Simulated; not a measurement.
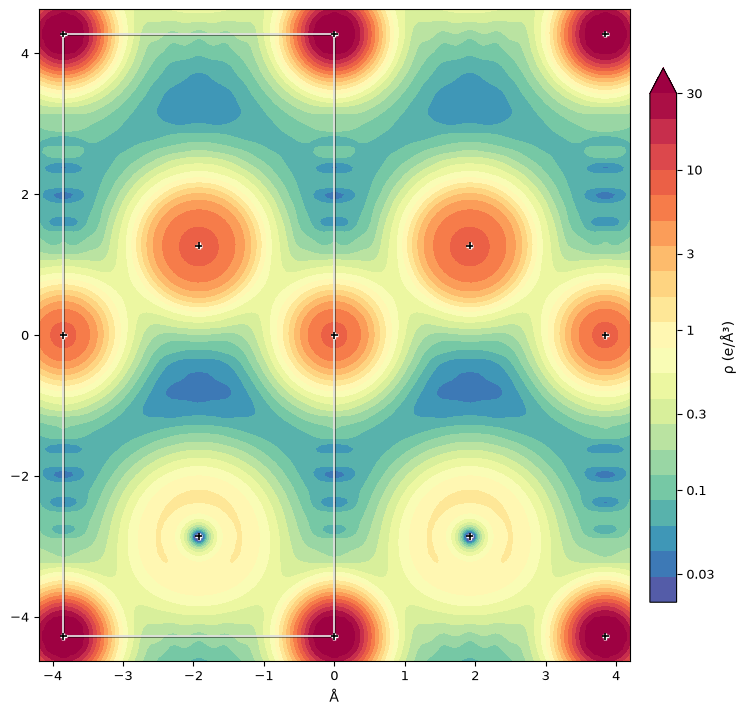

The valence electron density on a plane through atoms (crosses mark nuclei in the plane).

Theory: DFT, PBE0, plane waves, PAW.

Candidates:
A. ZrSe3, a = 5.46 Å, b = 3.76 Å, c = 9.48 Å, α = 90.00°, β = 97.62°, γ = 90.00°. Space group P2₁/m; started from the measured structure prototype, which need not be the ambient phase.
B. CuBiSO, a = 3.85 Å, b = 3.85 Å, c = 8.55 Å, α = 90.00°, β = 90.00°, γ = 90.00°. Space group P4/nmm; started from the database structure prototype, which need not be the ambient phase; computed without spin polarisation.

Q: Which system is this?

A: Candidate B: CuBiSO on the (100) plane of the conventional cell, which holds Cu, Bi, S and O. Bi–O (2.31 Å): ρ is about 0.49 e/Å³ halfway. Cu–S (2.39 Å): ρ is about 0.43 e/Å³ halfway.

Cost: of two timed runs behind this (PBE0 single point), the shorter took 45 s of wall time and the longer 81 s, on 4 to 8 threads of AMD EPYC 9R45 (Zen 5) or Intel Xeon Platinum 8488C (Sapphire Rapids). Shared hosts; development build.
